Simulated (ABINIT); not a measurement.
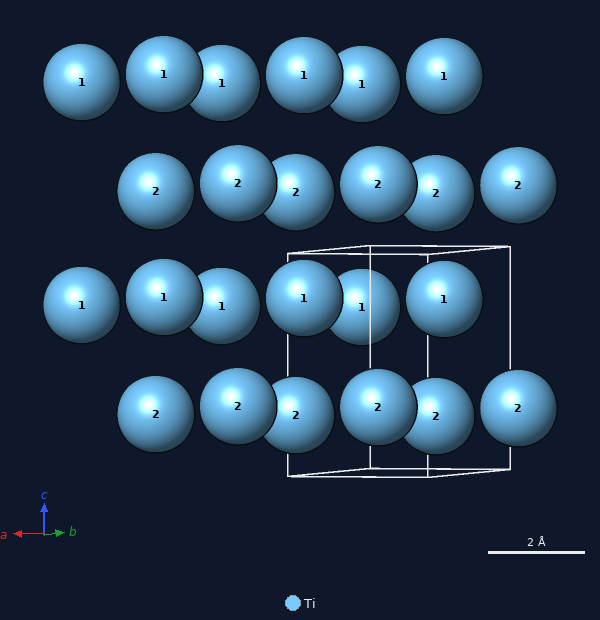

Figure 1. The starting structure (spheres-only view of the cell of the calculation, repeated 3 × 2 × 2, seen at an oblique angle; atoms are numbered from 1 in the order of the input). An atom can appear more than once, as a periodic image.

## Run report: Ti, geometry relaxation (part 1 of 3)

Ti (2 atoms in the cell), computed with Kohn-Sham DFT of a periodic cell, PBE, JTH PAW PBE v2.0, no spin polarisation (ABINIT 10.8.3).

The structure derives from an entry of the Crystallography Open Database.

**Output**
```
.Version 10.8.3 of ABINIT
 Symmetries : space group P6_3/m m c (#194); Bravais hP (primitive hexag.)
================================================================================
 Values of the parameters that define the memory need of the present run
     intxc =       0    ionmov =       2      iscf =      17    lmnmax =      18
     lnmax =       6     mgfft =      36  mpssoang =       3    mqgrid =    3001
     natom =       2  nloc_mem =       2    nspden =       1   nspinor =       1
    nsppol =       1      nsym =      24    n1xccc =       1    ntypat =       1
    occopt =       3   xclevel =       2
       mpw =         846          nfft =       20736          nkpt =          56
 PAW method is used; the additional fine FFT grid is defined by:
   mgfftf=        48    nfftf =     43200
================================================================================
================================================================================

--------------------------------------------------------------------------------
------------- Echo of variables that govern the present computation ------------
--------------------------------------------------------------------------------
 -outvars: echo values of preprocessed input variables --------
            acell      1.8897261259E+00  1.8897261259E+00  1.8897261259E+00 Bohr
              amu      4.78800000E+01
          chkprim           0
      chksymtnons           0
          dilatmx      1.08000000E+00
             ecut      1.50000000E+01 Hartree
           ecutsm      5.00000000E-01 Hartree
           enunit           2
           ionmov           2
                       outvar_i_n : Printing only first  50 k-points.
              ixc          11
                       outvar_i_n : Printing only first  50 k-points.
         kptrlatt       10    0    0      0   10    0      0    0    6
          kptrlen      5.30635096E+01
            natom           2
            nband          16
            ngfft          24      24      36
          ngfftdg          30      30      48
             nkpt          56
            nstep         100
             nsym          24
            ntime          60
           ntypat           1
                       prtocc : prtvol=0, do not print more k-points.
           occopt           3
          optcell           2
        pawecutdg      3.00000000E+01 Hartree
         pawxcdev           0
           prtden           0
        prtebands           0
           prteig           0
            prtwf           0
            rprim      2.9500000000E+00  0.0000000000E+00  0.0000000000E+00
                      -1.4750000000E+00  2.5547749412E+00  0.0000000000E+00
                       0.0000000000E+00  0.0000000000E+00  4.6800000000E+00
          spgroup         194
        strtarget     -6.79786200E-04 -6.79786200E-04 -6.79786200E-04
                       0.00000000E+00  0.00000000E+00  0.00000000E+00
           tolmxf      2.00000000E-04
           tolsym      1.00000000E-06
           tolvrs      1.00000000E-09
           tsmear      1.83747000E-03 Hartree
            typat      1  1
           useylm           1
                       outvars : Printing only first  50 k-points.
           xangst      1.4750000000E+00  8.5159164707E-01  3.5100000000E+00
                       9.5680578601E-18  1.7031832941E+00  1.1700000000E+00
            xcart      2.7873460357E+00  1.6092749841E+00  6.6329387019E+00
                       1.8081008912E-17  3.2185499681E+00  2.2109795673E+00
             xred      6.6666666667E-01  3.3333333333E-01  7.5000000000E-01
                       3.3333333333E-01  6.6666666667E-01  2.5000000000E-01
            znucl       22.00000

================================================================================

 chkinp: Checking input parameters for consistency.

================================================================================
== DATASET  1 ==================================================================

--- !DatasetInfo
iteration_state: {dtset: 1, }
dimensions: {natom: 2, nkpt: 56, mband: 16, nsppol: 1, nspinor: 1, nspden: 1, mpw: 846, }
cutoff_energies: {ecut:  15.0, pawecutdg:  30.0, }
electrons: {nelect:   2.40000000E+01, charge:   0.00000000E+00, occopt:   3.00000000E+00, tsmear:   1.83747000E-03, }
meta: {optdriver: 0, ionmov: 2, optcell: 2, iscf: 17, paral_kgb: 0, }
...

 Exchange-correlation functional for the present dataset will be:
  GGA: Perdew-Burke-Ernzerhof functional - ixc=11
  J.P.Perdew, K.Burke, M.Ernzerhof, PRL 77, 3865 (1996)

 Real(R)+Recip(G) space primitive vectors, cartesian coordinates (Bohr,Bohr^-1):
 R(1)=  5.5746921  0.0000000  0.0000000  G(1)=  0.1793821  0.1035663  0.0000000
 R(2)= -2.7873460  4.8278250  0.0000000  G(2)=  0.0000000  0.2071326  0.0000000
 R(3)=  0.0000000  0.0000000  8.8439183  G(3)=  0.0000000  0.0000000  0.1130721
 Unit cell volume ucvol=  2.3802201E+02 bohr^3
 Angles (23,13,12)=  9.00000000E+01  9.00000000E+01  1.20000000E+02 degrees

 Coarse grid specifications (used for wave-functions):

 getcut: wavevector=  0.0000  0.0000  0.0000  ngfft=  24  24  36
         ecut(hartree)=     17.496   => boxcut(ratio)=   2.16184

 Fine grid specifications (used for densities):

 getcut: wavevector=  0.0000  0.0000  0.0000  ngfft=  30  30  48
         ecut(hartree)=     34.992   => boxcut(ratio)=   2.02242

--- Pseudopotential description ------------------------------------------------
- pspini: atom type   1  psp file is ./Ti.GGA_PBE-JTH.xml
 Pseudopotential format is: paw10
 basis_size (lnmax)=  6 (lmn_size= 18), orbitals=   0   0   1   1   2   2
 Spheres core radius: rc_sph= 2.30802695
 Shapefunction is BESSEL type: shapef(r,l)=aa(1,l)*jl(q(1,l)*r)+aa(2,l)*jl(q(2,l)*r)
 Radius for shape functions =  2.01037111
 Compensation charge density is not taken into account in XC energy/potential

   1.22378552E+03                                ecore*ucvol(ha*bohr**3)
--------------------------------------------------------------------------------

================================================================================

=== [ionmov= 2] Broyden-Fletcher-Goldfarb-Shanno method (forces)
================================================================================

--- Iteration: ( 1/60) Internal Cycle: (1/1)
--------------------------------------------------------------------------------

---SELF-CONSISTENT-FIELD CONVERGENCE--------------------------------------------

--- !BeginCycle
iteration_state: {dtset: 1, itime: 1, icycle: 1, }
solver: {iscf: 17, nstep: 100, nline: 4, wfoptalg: 10, }
tolerances: {tolvrs: 1.00E-09, }
...

     iter   Etot(hartree)      deltaE(h)  residm     nres2
 ETOT  1  -115.31406709764    -1.153E+02 1.033E+01 5.488E+00
 ETOT  2  -117.31768566161    -2.004E+00 1.409E-01 4.751E+00
 ETOT  3  -117.30066302760     1.702E-02 8.065E-02 3.850E-01
 ETOT  4  -117.30009626978     5.668E-04 1.929E-02 3.497E-02
 ETOT  5  -117.30016180162    -6.553E-05 5.524E-03 4.650E-04
 ETOT  6  -117.30016483757    -3.036E-06 5.273E-03 2.228E-05
 ETOT  7  -117.30016539985    -5.623E-07 1.803E-03 2.312E-05
 ETOT  8  -117.30016534326     5.659E-08 1.343E-03 6.590E-07
 ETOT  9  -117.30016534984    -6.578E-09 1.360E-03 3.139E-08
 ETOT 10  -117.30016535111    -1.264E-09 1.010E-03 8.408E-10

 At SCF step   10       nres2   =  8.41E-10 < tolvrs=  1.00E-09 =>converged.

 Cartesian components of stress tensor (hartree/bohr^3)
  sigma(1 1)=  3.72312935E-05  sigma(3 2)=  0.00000000E+00
  sigma(2 2)=  3.72312929E-05  sigma(3 1)=  0.00000000E+00
  sigma(3 3)=  5.11390721E-05  sigma(2 1)=  0.00000000E+00

--- !ResultsGS
iteration_state: {dtset: 1, itime: 1, icycle: 1, }
comment   : Summary of ground state results
lattice_vectors:
- [  5.5746921,   0.0000000,   0.0000000, ]
- [ -2.7873460,   4.8278250,   0.0000000, ]
- [  0.0000000,   0.0000000,   8.8439183, ]
lattice_lengths: [   5.57469,    5.57469,    8.84392, ]
lattice_angles: [ 90.000,  90.000, 120.000, ] # degrees, (23, 13, 12)
lattice_volume:   2.3802201E+02
convergence: {deltae: -1.264E-09, res2:  8.408E-10, residm:  1.010E-03, diffor: null, }
etotal    :  -1.17300165E+02
entropy   :   0.00000000E+00
fermie    :   2.77348032E-01
cartesian_stress_tensor: # hartree/bohr^3
- [  3.72312935E-05,   0.00000000E+00,   0.00000000E+00, ]
- [  0.00000000E+00,   3.72312929E-05,   0.00000000E+00, ]
- [  0.00000000E+00,   0.00000000E+00,   5.11390721E-05, ]
pressure_GPa:  -1.2318E+00
xred      :
- [  6.6667E-01,   3.3333E-01,   7.5000E-01, Ti]
- [  3.3333E-01,   6.6667E-01,   2.5000E-01, Ti]
cartesian_forces: # hartree/bohr
- [  9.66024738E-29,   1.67320393E-28,  -0.00000000E+00, ]
- [ -9.66024738E-29,  -1.67320393E-28,  -0.00000000E+00, ]
force_length_stats: {min:   1.93204948E-28, max:   1.93204948E-28, mean:   1.93204948E-28, }
...

 Integrated electronic density in atomic spheres:
 ------------------------------------------------
 Atom  Sphere_radius  Integrated_density
    1        2.30803         10.13832107
    2        2.30803         10.13832107

---OUTPUT-----------------------------------------------------------------------

 Cartesian coordinates (xcart) [bohr]
  2.78734603571398E+00  1.60927498406672E+00  6.63293870193631E+00
  1.80810089123980E-17  3.21854996813344E+00  2.21097956731210E+00
 Reduced coordinates (xred)
  6.66666666666666E-01  3.33333333333333E-01  7.50000000000000E-01
  3.33333333333333E-01  6.66666666666666E-01  2.50000000000000E-01
 Cartesian forces (fcart) [Ha/bohr]; max,rms= 1.67320E-28 1.11547E-28 (free atoms)
  9.66024737744722E-29  1.67320392711874E-28 -0.00000000000000E+00
 -9.66024737744722E-29 -1.67320392711874E-28 -0.00000000000000E+00
 Gradient of E wrt nuclear positions in reduced coordinates (gred)
 -5.38529044630877E-28 -5.38529044630877E-28 -0.00000000000000E+00
  5.38529044630877E-28  5.38529044630877E-28  0.00000000000000E+00
 Scale of Primitive Cell (acell) [bohr]
  1.88972612590778E+00  1.88972612590778E+00  1.88972612590778E+00
 Real space primitive translations (rprimd) [bohr]
  5.57469207142796E+00  0.00000000000000E+00  0.00000000000000E+00
 -2.78734603571398E+00  4.82782495220016E+00  0.00000000000000E+00
  0.00000000000000E+00  0.00000000000000E+00  8.84391826924842E+00
 Unitary Cell Volume (ucvol) [Bohr^3]=  2.38022010230241E+02
 Angles (23,13,12)= [degrees]
  9.00000000000000E+01  9.00000000000000E+01  1.19999999999651E+02
 Lengths [Bohr]
  5.57469207142796E+00  5.57469207148672E+00  8.84391826924842E+00
 Stress tensor in cartesian coordinates (strten) [Ha/bohr^3]
  3.72312934761587E-05  0.00000000000000E+00  0.00000000000000E+00
  0.00000000000000E+00  3.72312928679473E-05  0.00000000000000E+00
  0.00000000000000E+00  0.00000000000000E+00  5.11390721285032E-05
 Total energy (etotal) [Ha]= -1.17300165351106E+02

--- Iteration: ( 2/60) Internal Cycle: (1/1)
--------------------------------------------------------------------------------

---SELF-CONSISTENT-FIELD CONVERGENCE--------------------------------------------

--- !BeginCycle
iteration_state: {dtset: 1, itime: 2, icycle: 1, }
solver: {iscf: 17, nstep: 100, nline: 4, wfoptalg: 10, }
tolerances: {tolvrs: 1.00E-09, }
...

     iter   Etot(hartree)      deltaE(h)  residm     nres2
 ETOT  1  -117.36735617041    -1.174E+02 9.154E+01 1.876E+01
 ETOT  2  -117.31538488643     5.197E-02 3.467E-01 4.488E+00
 ETOT  3  -117.29865339850     1.673E-02 4.020E-02 1.003E-01
 ETOT  4  -117.29889768764    -2.443E-04 8.889E-04 1.741E-03
 ETOT  5  -117.29890116084    -3.473E-06 9.483E-04 4.990E-05
 ETOT  6  -117.29890118749    -2.664E-08 1.849E-04 1.363E-06
 ETOT  7  -117.29890119136    -3.867E-09 2.972E-04 4.627E-08
 ETOT  8  -117.29890119159    -2.303E-10 8.382E-05 1.341E-09
 ETOT  9  -117.29890119162    -3.504E-11 1.919E-04 3.727E-10

 At SCF step    9       nres2   =  3.73E-10 < tolvrs=  1.00E-09 =>converged.

 Cartesian components of stress tensor (hartree/bohr^3)
  sigma(1 1)= -2.30644468E-04  sigma(3 2)=  0.00000000E+00
  sigma(2 2)= -2.30644469E-04  sigma(3 1)=  0.00000000E+00
  sigma(3 3)= -2.13801296E-04  sigma(2 1)=  0.00000000E+00

--- !ResultsGS
iteration_state: {dtset: 1, itime: 2, icycle: 1, }
comment   : Summary of ground state results
lattice_vectors:
- [  5.4547775,   0.0000000,   0.0000000, ]
- [ -2.7273888,   4.7239759,   0.0000000, ]
- [  0.0000000,   0.0000000,   8.6499910, ]
lattice_lengths: [   5.45478,    5.45478,    8.64999, ]
lattice_angles: [ 90.000,  90.000, 120.000, ] # degrees, (23, 13, 12)
lattice_volume:   2.2289502E+02
convergence: {deltae: -3.504E-11, res2:  3.727E-10, residm:  1.919E-04, diffor: null, }
etotal    :  -1.17298901E+02
entropy   :   0.00000000E+00
fermie    :   3.02253198E-01
cartesian_stress_tensor: # hartree/bohr^3
- [ -2.30644468E-04,   0.00000000E+00,   0.00000000E+00, ]
- [  0.00000000E+00,  -2.30644469E-04,   0.00000000E+00, ]
- [  0.00000000E+00,   0.00000000E+00,  -2.13801296E-04, ]
pressure_GPa:   6.6206E+00
xred      :
- [  6.6667E-01,   3.3333E-01,   7.5000E-01, Ti]
- [  3.3333E-01,   6.6667E-01,   2.5000E-01, Ti]
cartesian_forces: # hartree/bohr
- [  1.97452249E-28,  -1.13999109E-28,  -1.51996480E-31, ]
- [ -1.97452249E-28,   1.13999109E-28,   1.51996480E-31, ]
force_length_stats: {min:   2.27998269E-28, max:   2.27998269E-28, mean:   2.27998269E-28, }
...

 Integrated electronic density in atomic spheres:
```

The command was `abinit run.abi > log 2>&1`.
